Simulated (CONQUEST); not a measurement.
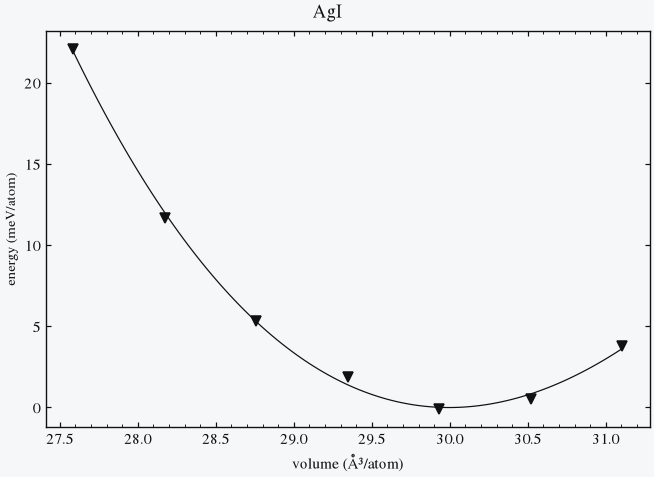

The plot gives the computed energy against volume for AgI, space group Fm-3m (No. 225).

The given structure:
```xyz
4
Lattice="4.3621 0.0000 0.0000 0.0000 4.3621 0.0000 0.0000 0.0000 6.1690" Properties=species:S:1:pos:R:3 pbc="T T T"
I     0.0000    0.0000    3.0845
I     2.1811    2.1811    0.0000
Ag    0.0000    0.0000    0.0000
Ag    2.1811    2.1811    3.0845
```

Calculation (CONQUEST 1.3): DFT in numerical atomic orbitals with pseudopotentials, no spin polarisation; energies at scaled volumes of the given cell, shape and fractions fixed, counted from the fit's minimum, third-order Birch-Murnaghan fit. Level: PBE.

- k mesh: 6×6×5
- occupations: Fermi–Dirac
- smearing width: 0.05 eV
- potentials: PseudoDojo NC PBE
- program settings: basis DZP, grid points 48,48,60

This calculation gives: equilibrium volume 30.00 Å³/atom and bulk modulus 30.5 GPa.

Now Ag is replaced by Cs on all its sites, which gives CsI in the same structure. The second calculation uses k mesh 5×5×4. How do these quantities change?

The equilibrium volume rises from 30.00 to 60.11 Å³/atom (+100 %) and the bulk modulus falls from 30.5 to 9.0 GPa (−70 %).

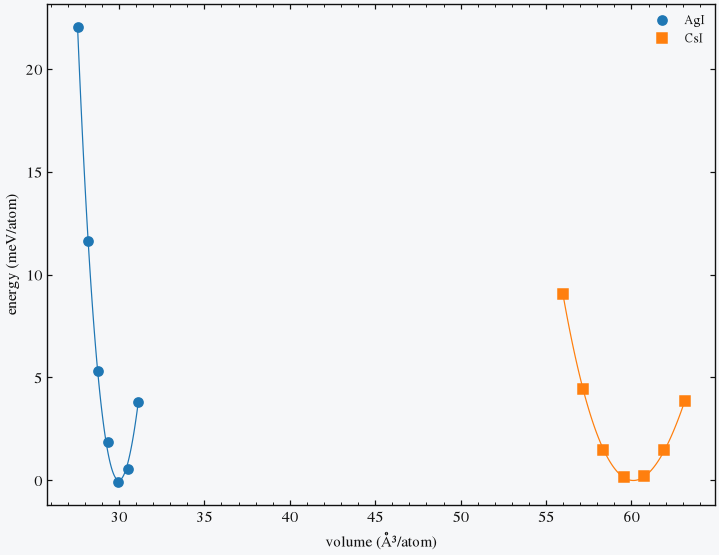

The two results together.

V0 and the bulk modulus come from third-order Birch–Murnaghan fits.

Of two timed runs behind this (PBE equation of state), the shorter took 3.8 min of wall time and the longer 8.6 min, on one thread of Intel Xeon 6975P-C (Granite Rapids) or Intel Xeon Platinum 8488C (Sapphire Rapids). The hosts were shared, so the times are rough.
